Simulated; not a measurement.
Single-point calculation, with input and output: Sr

The run: single-point calculation of Sr (P2₁/m, 2 atoms in the cell). Method and program: DFT LDA, scalar-relativistic, plane waves, PAW, no spin polarisation.

The structure derives from an entry of the Crystallography Open Database. Figures and captions count atoms from 1; the log counts them from 0 in places.

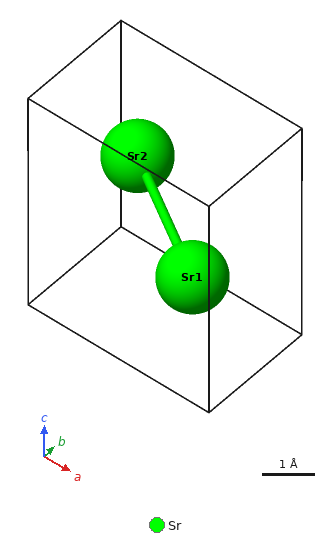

**Figure 1.** The input geometry (ball-and-stick view of the cell of the calculation, set on other vectors, seen slightly off an axis; atoms are numbered from 1 in the order of the input). Near neighbours in the crystal (not all of them lie inside the picture): Sr has 10 Sr at 3.75 to 4.29 Å.

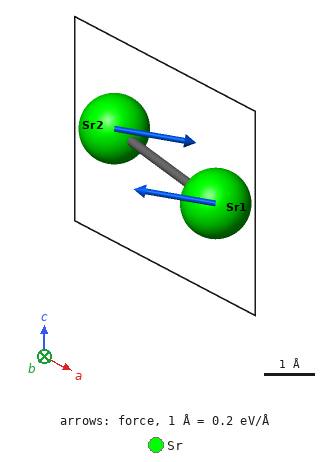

**Figure 2.** Forces on the atoms as blue arrows (ball-and-stick view of the cell of the calculation, set on other vectors, along the b axis; atoms are numbered from 1 in the order of the input). The largest act on Sr1, Sr2 (0.34 eV/Å). The geometry is not a stationary point of this energy.

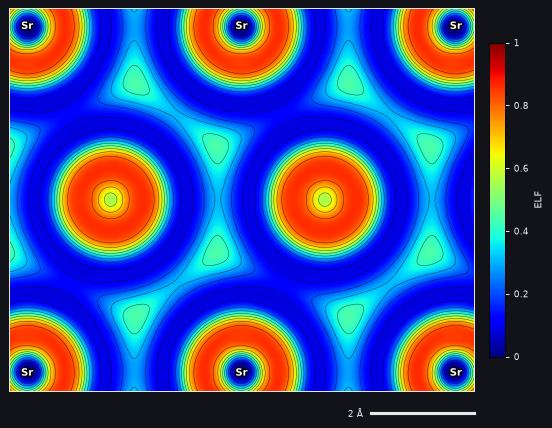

**Figure 3.** ELF on the (001) plane of the conventional cell. Sr–Sr (4.15 Å): the ELF is about 0.30 at the midpoint (no shared electron pair). The strong features right at Sr lie inside the PAW spheres (semicore, d or f shells) and say nothing about bonding. The fields are those of the smooth PAW valence density.

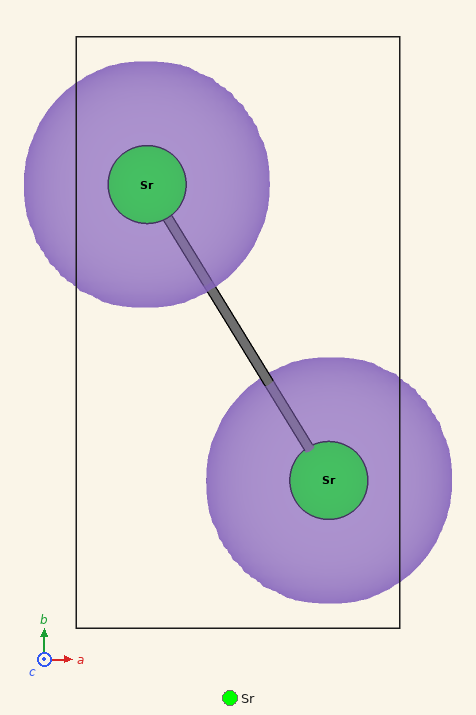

**Figure 4.** Isosurface of the valence charge density (pseudo) at 0.1 e/Å³ (purple), seen along the c axis. Sticks mark near contacts. The outline is the cell set on symmetry axes. At this value the density breaks into separate islands; it holds about 80 % of the electrons treated as valence (semicore included). It is pinched off along the Sr–Sr (3.75 Å), Sr–Sr (4.15 Å), Sr–Sr (4.22 Å) and Sr–Sr (4.29 Å) contacts. On the grid the lowest density along these lines, outside the cores, is 0.05 e/Å³ (Sr–Sr, 3.75 Å), 0.05 e/Å³ (Sr–Sr, 4.15 Å), 0.05 e/Å³ (Sr–Sr, 4.22 Å) and 0.04 e/Å³ (Sr–Sr, 4.29 Å).

The input and output of the run follow.

The input
```yaml
crystal:
  lattice:
    - [4.2940391435, 0.0, 0.0]
    - [-2.1470195718, 3.55282983, 0.0]
    - [0.0, 0.0, 6.7154259278]
  atoms:
    - { symbol: Sr, position: [0.2195721696, 0.6666666667, 0.25] }
    - { symbol: Sr, position: [0.7804278304, 0.3333333333, 0.75] }
basis:
  ecutwfc: 420
kpoints:
  mp_grid: { grid: [12, 12, 8] }
hamiltonian:
  xc: lda
scf:
  occupations: { method: gaussian, width: 0.15 }
output:
  forces: true
  stress: true
  eigenvalues: true
  write_density: true
  write_potential: true
  elf: true
  volumetric_format: npy
```

Run as:
```bash
dft run input.yaml --threads 1 --pin off --max-ram 2048MiB --backend cpu --events-out ev --progress --plain --runs-dir out
```

The program's output
```
Engine: dft, aarch64-unknown-linux-gnu
Pseudopotentials: kind: paw
Pseudopotential: Sr, paw, valence charge 10, recommended cutoff 420 eV (normal), Sr.paw
Functional definition: SPW92
  exchange = slater_x
  correlation = pw_c
Crystal: 2 atoms, lattice volume = 102.450 Å³
Basis set: ecut = 420 eV, 1995 PW (Γ)
Bands: 14, of which v1, the nominal top of the filled ones, is band 10 counted from 1 (9 counted from 0)
Symmetry: 4 space group operations
Space group: P21/m (ITA 11), of the structure as read, at distance tolerance 4.7e-5 Å
k-points: 370 of 1152
Non-local potential: Sr, projectors of the file, l = 0: 3, l = 1: 2, l = 2: 2
PAW form: soft (Blöchl's): semilocal exchange-correlation on the pseudo side does not see the compensation charge
PAW frozen core: Sr, regenerated for the run's functional, and the local potential with it (the file was generated under x = pbe(κ = 0.804, μ = 0.2195149727645171), c = pbe(β = 0.06672455060314922))
PAW one-centre angular grid: Sr, 110 points (default); XC on 64 Gauss nodes
Initial density: superposition of atomic densities (neutral atoms: chi_scale 0, normalization atom), corrected by the library's trained network
Initial wavefunctions: pseudopotential atomic-orbital guess
Functional: x = slater, c = lda
SCF iter   1: F=—  HF=-6888.473703 eV  |F-HF|=—  |Δ(HF+E_count)|=         —  Δρ=3.67e-3  dr2=5.94e-3  ethr=1.77e-3  ⟨swp⟩=7.9  Hψ=37107  notcnv=0
preconditioner: auto → Kerker (q_TF=auto, 2.078 Å⁻¹)  [metal: Δε(μ)=0.001 eV  Ē_g=2.293 eV  σ=0.150 eV  W_gap=0.00  n_scr=22 (ndim 8)  ℏωp=7.3 eV  f_vac=0.000  D(μ)=2.33/eV (n_scr^D=22)]
SCF iter   2: F=—  HF=-6888.473562 eV  |F-HF|=—  |Δ(HF+E_count)|=   1.41e-4  Δρ=1.88e-3  dr2=2.20e-3  ethr=2.97e-5  ⟨swp⟩=2.1  Hψ=10974  notcnv=0
SCF iter   3: F=—  HF=-6888.473563 eV  |F-HF|=—  |Δ(HF+E_count)|=   1.02e-6  Δρ=3.12e-4  dr2=1.46e-4  ethr=1.10e-5  ⟨swp⟩=1.9  Hψ=6738  notcnv=0
SCF iter   4: F=—  HF=-6888.473563 eV  |F-HF|=—  |Δ(HF+E_count)|=   7.17e-7  Δρ=8.27e-5  dr2=1.15e-5  ethr=7.31e-7  ⟨swp⟩=2.0  Hψ=8855  notcnv=0
SCF iter   5: F=—  HF=-6888.473565 eV  |F-HF|=—  |Δ(HF+E_count)|=   2.11e-6  Δρ=3.62e-5  dr2=1.49e-6  ethr=5.76e-8  ⟨swp⟩=1.0  Hψ=5227  notcnv=0
SCF iter   6: F=-6888.473564 eV  HF=-6888.473564 eV  |F-HF|=1.54e-8  |Δ(HF+E_count)|=   4.82e-7  Δρ=5.71e-6  dr2=3.92e-8  ethr=5.00e-10  ⟨swp⟩=10.0  Hψ=47779  notcnv=0
SCF 1 converged in 6 iterations: F = -6888.473564 eV  dr2 = 3.92e-8
  greatest PAW one-centre occupation: 0.988 electrons in one spin orbital (limit 2), on the Sr atom at site 1 (counted from 0), in its partial waves of l = 0
SCF converged after 6 iterations
Free energy (F): -6888.473564 eV
Harris-Foulkes:  -6888.473564 eV  (|F-HF|=1.54e-8)
Internal energy: -6888.447074 eV  (E = F + TS)
E sigma→0 (E₀):  -6888.460319 eV
Entropy (-TS):   -0.026490 eV (-13.245 meV/atom)
Fermi energy:    5.316844 eV
--- Per-component energies (eV) ---
  E_band       = -264.889327
  E_kinetic    = 484.298820
  E_local      = -1518.357771  (includes V_loc(G=0)·N_el)
  E_nonlocal   = 414.170969
  E_hartree    = 379.938994
  E_xc         = -338.834681
  E_vxc        = -317.958510  (∫ρ·V_xc dr)
  E_paw        = -5194.376369  (= ΣΔE_a)
  E_vpaw       = -86.917070  (= ΣTr[D̂ρ^β])
  E_aug_tail   = -0.000003  (compensation charges beyond the density's cutoff)
  E_ewald      = -1115.875303
  E_core_change = 0.588271  (= ΣΔE_core)
  E_smearing   = -0.026490  (= −TS)
  E_closure    = 0.000000  (closes the sum)
  Σ components = -6888.473564   (vs F -6888.473564, Δ=0.00e0)
--- Forces (eV/Å), atoms counted from 1 ---
  atom   1  Sr     0.25555289     0.22201055     0.00000000
  atom   2  Sr    -0.25555289    -0.22201055     0.00000000
  max |Σ_I F_I| component: 2.78e-17 eV/Å
--- Stress (GPa, compression-positive) ---
       -1.796446       0.991676       0.000000
        0.991676      -0.563353       0.000000
        0.000000       0.000000       0.934491
  P = ⅓ Tr σ = -0.4751 GPa (-4.751 kbar)
--- Band table (eV; the first three rows and the last of 370) ---
  k-point 0: bands = ["-31.0890", "-31.0563", "-13.3125", "-13.0423", "-12.9893", "-12.9725", "-12.9609", "-12.9372", "1.5961", "4.2457", "5.6832", "6.9439", "7.4952", "8.0024"]
  k-point 1: bands = ["-31.0878", "-31.0575", "-13.2999", "-13.0435", "-12.9882", "-12.9741", "-12.9626", "-12.9477", "1.6672", "4.0599", "5.7962", "6.9493", "7.5272", "7.9372"]
  k-point 2: bands = ["-31.0842", "-31.0611", "-13.2638", "-13.0528", "-12.9853", "-12.9783", "-12.9758", "-12.9629", "1.8757", "3.6339", "6.0332", "6.9398", "7.5949", "7.7003"]
  k-point 369: bands = ["-31.0614", "-31.0614", "-13.1697", "-13.1697", "-13.1174", "-13.1174", "-13.0131", "-13.0131", "4.7123", "4.7123", "5.2043", "5.2043", "6.8978", "6.8978"]
```

Results in brief

| quantity | value |
| --- | --- |
| outcome | converged |
| space group (tolerance 0.01 Å) | P2₁/m (11) |
| electrons treated | 20 |
| free energy | −6888.4736 eV |
| Fermi energy | 5.317 eV |
| gap on the k-point mesh | none (metallic) |
| pressure | −0.48 GPa |
| largest force (length of the vector) | 0.339 eV/Å |
| hardware | 1 thread of Arm Neoverse V2, 24 GiB of memory available, shared host |
| wall time | 28 s |
| peak memory | 0.63 GiB |
